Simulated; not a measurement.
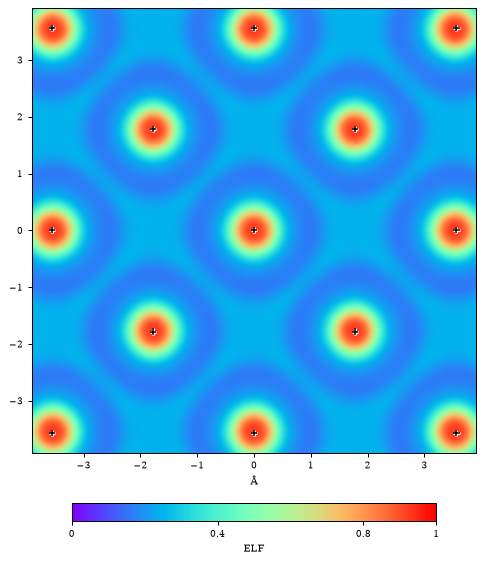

The electron localisation function on a plane through atoms (crosses mark nuclei in the plane).

The calculation used DFT PBE+D3(BJ), scalar-relativistic, plane waves, PAW.

Candidates:
A. InP, a = 5.47 Å, b = 5.47 Å, c = 5.47 Å, α = 90.00°, β = 90.00°, γ = 90.00°. Space group Fm-3m.
B. Cu, a = 3.56 Å, b = 3.56 Å, c = 3.56 Å, α = 90.00°, β = 90.00°, γ = 90.00°. Space group Fm-3m; computed without spin polarisation.

Q: Which candidate gave the map?

A: Candidate B: Cu on the (010) plane of the conventional cell, which holds Cu. Cu–Cu (2.52 Å): the ELF is about 0.20 at the midpoint (no localised pair shows between them).

Of two timed runs behind this (PBE+D3(BJ) cell relaxation), the shorter took 3.8 s of wall time and the longer 4.3 s, on 4 to 8 threads of Arm Neoverse V1 or Intel Xeon Platinum 8259CL (Skylake/Cascade Lake). Shared hosts; development build.
